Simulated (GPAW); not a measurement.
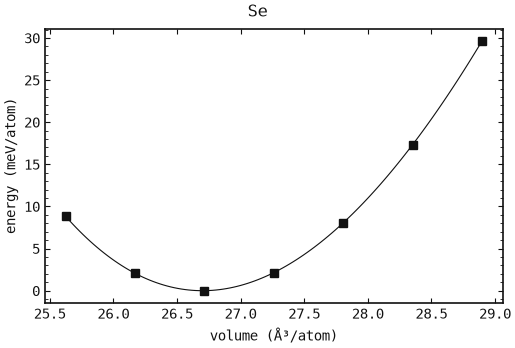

Plotted: energy against volume for Se, space group P3_121 (No. 152).

Structure:
```
Se
1.0
     4.36620    0.00000    0.00000
    -2.18310    3.78124    0.00000
     0.00000    0.00000    4.95360
Se
3
Direct
  0.77460 0.77460 0.00000
  0.22540 0.00000 0.33333
  0.00000 0.22540 0.66667
```

Calculation (GPAW 26.7.0): PAW DFT in plane waves, on a grid or in atomic orbitals, no spin polarisation; energies at scaled volumes of the given cell, shape and fractions fixed, counted from the fit's minimum, third-order Birch-Murnaghan fit. Level: LDA.

```tsv
setting	value
k mesh	5×5×4
occupations	Fermi–Dirac
smearing width	0.05 eV
potentials	PAW data sets made by gpaw setup for the functional
wave cutoff	600 eV
program settings	basis pw
```

This calculation gives: equilibrium volume 26.70 Å³/atom and bulk modulus 60.6 GPa.

Now the level changes from LDA to PBE. How do these quantities change?

The equilibrium volume rises from 26.70 to 28.68 Å³/atom (+7.4 %) and the bulk modulus falls from 60.6 to 50.1 GPa (−17 %). As usual, the local density approximation binds more tightly than this gradient-corrected functional.

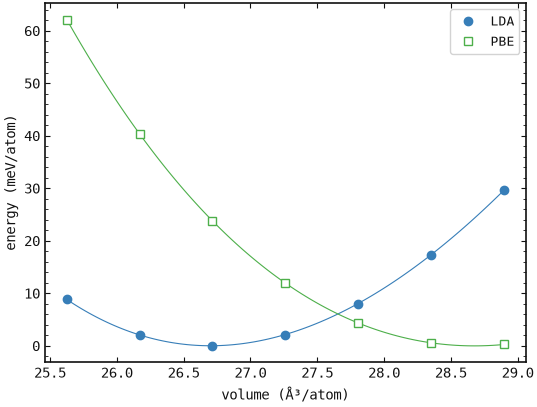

The two results together.

For both, limits of the calculation: the atomic fractions, and in a volume scan the shape, are frozen while scaling, which makes layered, chain and framework solids too stiff.

V0 and the bulk modulus come from third-order Birch–Murnaghan fits.

Wall times with 3 atoms in the input: PBE equation of state, 2 min on one thread of Intel Xeon Platinum 8375C (Ice Lake); LDA equation of state, 3.1 min on one thread of Arm Neoverse V1. The times give a sense of scale, and aren't a controlled comparison. The hosts were shared with other jobs.
